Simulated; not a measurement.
**Bi$_{2}$Rh$_{3}$S$_{2}$: density, localisation and related maps**

```
Bi Rh S
1.0
    11.19696    0.00000   -0.03648
     0.00000    8.25335    0.00000
    -5.35629    0.00000    5.71162
Bi Rh S
8 12 8
Cartesian
  4.1832 4.1267 1.4124
  9.7816 0.0000 1.3942
  4.2559 0.0000 1.3925
  9.8544 4.1267 1.3742
  -4.0137 4.1267 4.3009
  1.5848 0.0000 4.2827
  -3.9410 0.0000 4.2810
  1.6575 4.1267 4.2627
  2.7992 6.1900 -0.0091
  8.3977 2.0633 -0.0274
  0.0000 6.2097 0.0000
  5.5985 2.0830 -0.0182
  0.0000 2.0437 0.0000
  5.5985 6.1704 -0.0182
  2.7992 2.0633 -0.0091
  8.3977 6.1900 -0.0274
  1.4234 0.0000 1.3892
  7.0219 4.1267 1.3709
  -1.1812 4.1267 4.3042
  4.4173 0.0000 4.2860
  1.4069 6.0175 1.7803
  7.0054 1.8908 1.7621
  1.4069 2.2358 1.7803
  7.0054 6.3625 1.7621
  -1.1647 6.3625 3.9131
  4.4338 2.2358 3.8948
  -1.1647 1.8908 3.9131
  4.4338 6.0175 3.8948
```

Space group C2/m; a structure from a database of computed crystals, not necessarily the ambient phase; computed without spin polarisation.

Computed with an electronic-structure code, DFT LDA, scalar-relativistic, plane waves, PAW.

The density is the valence pseudo-density of a PAW calculation; it isn't the true density close to the nuclei.

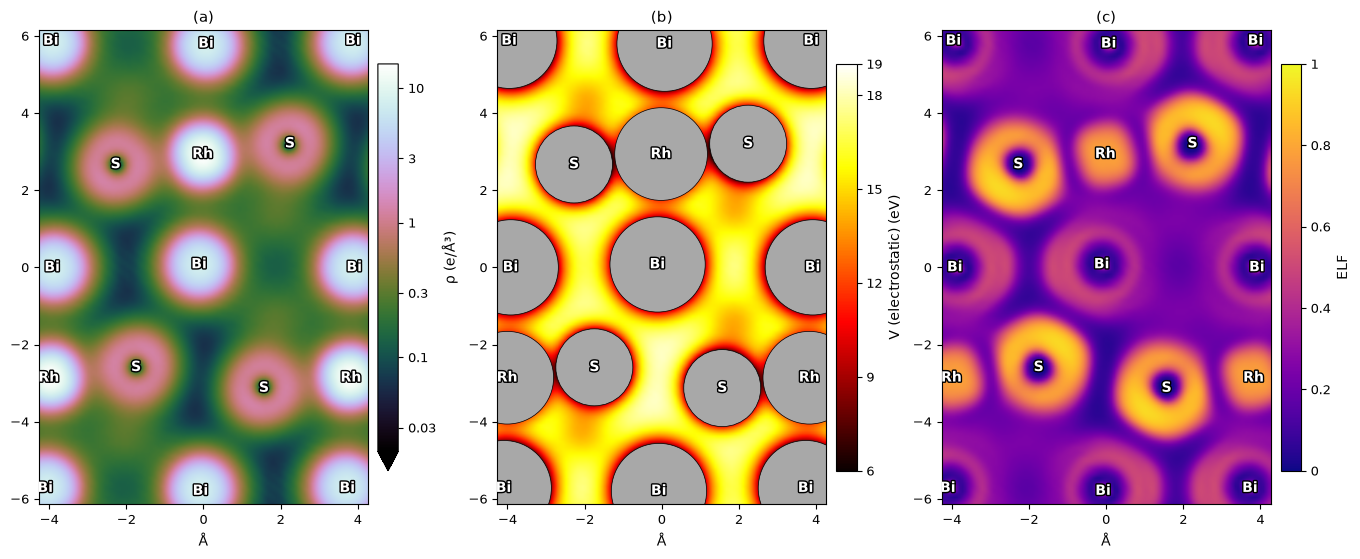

Figure 1. (a) valence electron density; (b) electrostatic potential energy of an electron; (c) ELF on the (110) plane of the conventional cell. Grey discs cover the atomic cores in the potential map.

Question: Read the bonding off the picture.

Answer: The section cuts through Bi, Rh and S sites.
Rh–S (2.27 Å): the density is about 0.72 e/Å³ at the midpoint; the ELF peaks at about 0.80 in the valence shell of S, 0.8 Å from its nucleus, and is about 0.35 at the midpoint.
Bi–Rh (2.86 Å): ρ at the midpoint is about 0.31 e/Å³; the ELF is about 0.30 at the midpoint (no localised pair shows between them).
Between the atoms the lowest density in this plane is 0.06 e/Å³.
The features right at Bi and Rh lie inside the PAW spheres, where the map follows smoothed inner orbitals and isn't to be read closely.
Outside the cores the potential energy rises away from the atoms and is highest about 1.8 Å from the nearest atoms; its zero is arbitrary.

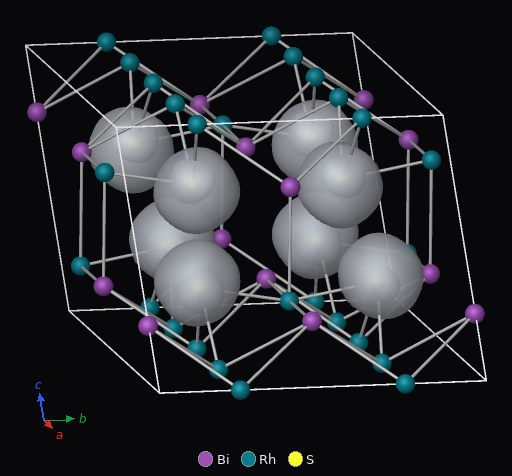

Figure 2. Isosurface of the electron localisation function at 0.7 (grey), seen slightly off an axis. Only the valence region is drawn (cores and ρ < 0.01 e/Å³ removed). Sticks mark near contacts.

Question: Where are the electrons localised?

Answer: The ELF exceeds this value in eight regions wrapped around S (the valence shell of each), counted in one cell of 28 atoms. Regions shared between cells count once.


 Bi–Rh (2.82 Å): the ELF is about 0.30 at the midpoint: no shared electron pair shows on this line.

Question: Metal or insulator at this level of theory?

Answer: It has no gap at the Fermi level in this calculation; for some compounds with open d or f shells that is a failure of the functional, or of the magnetic order tried, and not a property.

The LDA cell relaxation behind this (14 atoms in its input) took 9.6 min of wall time on 8 threads of AMD EPYC (Zen 3), with a peak memory of 2.6 GiB. Launch command: `dft run input.yaml --threads 8 --pin off --max-ram 22528MiB --backend cpu --events-out ev --progress --plain --runs-dir out`. The host was shared, so the time is rough. The program was a development build.
